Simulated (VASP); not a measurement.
```
Ba H N
1.0
     4.11698    0.00000    0.00000
    -2.05849    3.56541    0.00000
     0.00000    0.00000   20.71948
Ba H N
6 3 3
Direct
  0.00000 0.00000 0.23816
  0.66667 0.33333 0.57150
  0.33333 0.66667 0.90483
  0.66667 0.33333 0.09517
  0.33333 0.66667 0.42850
  0.00000 0.00000 0.76184
  0.00000 0.00000 0.00000
  0.66667 0.33333 0.33333
  0.33333 0.66667 0.66667
  0.33333 0.66667 0.16667
  0.00000 0.00000 0.50000
  0.66667 0.33333 0.83333
```

Space group R-3m; started from the measured structure prototype, which need not be the ambient phase; changed on purpose from its base cell (biaxial xy strain +2.7%).

Theory: DFT, PBE, plane waves, PAW in VASP 6.6.1.

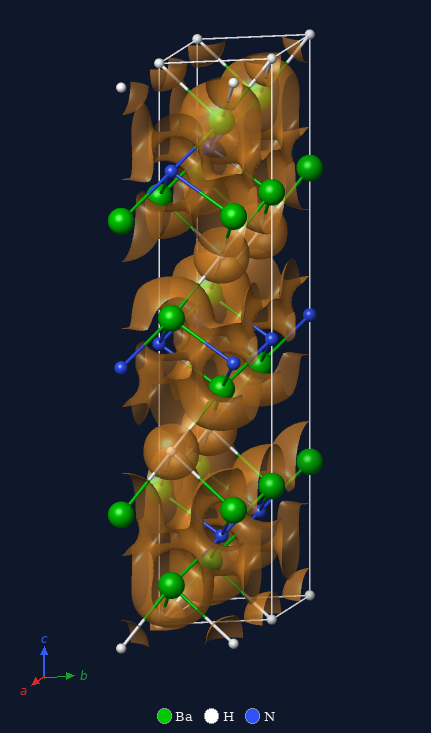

Ba2HN. Isosurface of the valence charge density (pseudo) at 0.1 e/Å³ (orange), seen slightly off an axis. Sticks mark near contacts.

Core electrons are frozen (PAW), and the valence fields are smoothed inside the atomic spheres.

> What does this surface tell about the bonding?

At this value the density is joined into sheets; it holds about 90 % of the electrons treated as valence. It bridges the sampled Ba–N (2.80 Å) contacts, where the density stays above the isovalue. It is pinched off along the sampled Ba–H (3.09 Å) contacts. On the grid the lowest density along these lines, outside the cores, is 0.22 e/Å³ (Ba–N, 2.80 Å) and 0.08 e/Å³ (Ba–H, 3.09 Å).

Time and hardware: the PBE single point behind this (4 atoms in its input) took 6.7 min (wall time) on one MPI rank of Intel Xeon Platinum 8488C. Command: `mpirun -np 1 vasp_std`. The host was shared with other jobs.
